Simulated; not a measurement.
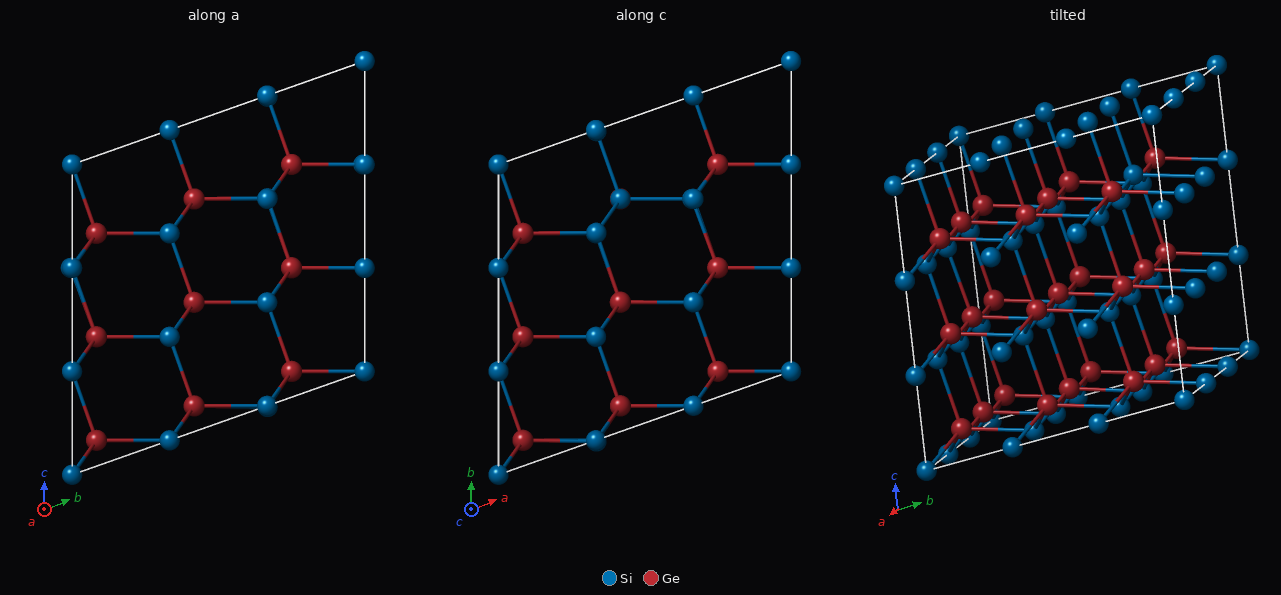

Shown here is a ball-and-stick view of the crystal, taken along the a axis, along the c axis and slightly off an axis. The simulation cell is drawn as a box. Cell: a = 11.876 Å, b = 11.876 Å, c = 11.876 Å, α = 60.00°, β = 60.00°, γ = 60.00°.

State composition, symmetry and coordination.

The compound is Si14Ge13. Its lattice is face-centred cubic, its space group F-43m (No. 216). Content of the cell: 28 Si, 26 Ge (Z = 2). The Ge atoms are each bonded to four Si in a tetrahedral arrangement at about 2.4 Å. By contacts within bonding range, the coordination numbers are Si 4. The bonds build a three-dimensional framework.

The cell started as a structure listed in the Materials Project, repeated into a supercell with a point defect put in. The atoms were relaxed in a fixed cell with DFT PBE, scalar-relativistic, plane waves, PAW.

The PBE relaxation behind this (54 atoms in its input) needed 69 s on 4 threads of Arm Neoverse V1, with a peak memory of 2.2 GiB. The host was shared with other jobs. The program was a development build.
